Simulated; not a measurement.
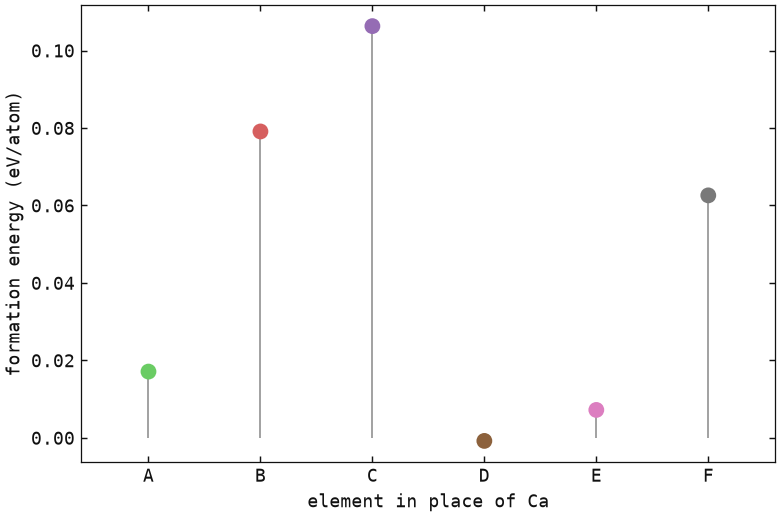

Plotted: formation energies of the crystals made by putting other elements on the sites of Ca for Ca, space group I4/mmm (No. 139). The labels are replaced by letters. In alphabetical order the cases are: Ba; Ni; Sc; Sn; Sr; Zn.

Cell as given: a = 3.797 Å, b = 3.797 Å, c = 3.797 Å, α = 109.34°, β = 109.34°, γ = 109.74°; 1 atom.

Computed with an electronic-structure code: elements put in turn on all sites of one element of the given relaxed cell, each crystal relaxed again keeping its symmetry; energy over elements is per atom, over the elements' standard states; plane waves with PAW datasets, Γ-centred k mesh; energies extrapolated to zero smearing. Level: PBE.

- wave cutoff: 420 eV

Crystals with magnetic elements were run with spin.

Which letter stands for which element in place of Ca?

Answer. A: Zn (0.0171 eV/atom); B: Ni (0.0791 eV/atom); C: Sc (0.1063 eV/atom); D: Ba (−0.0008 eV/atom); E: Sr (0.0072 eV/atom); F: Sn (0.0626 eV/atom).

Run times: 7 timed runs behind this (PBE cell relaxation) took 5.8 s to 1.9 min of wall time each (median 26 s), on 1 to 4 threads of Arm Neoverse V1 (where recorded). Some hosts were shared, and the program was a development build.
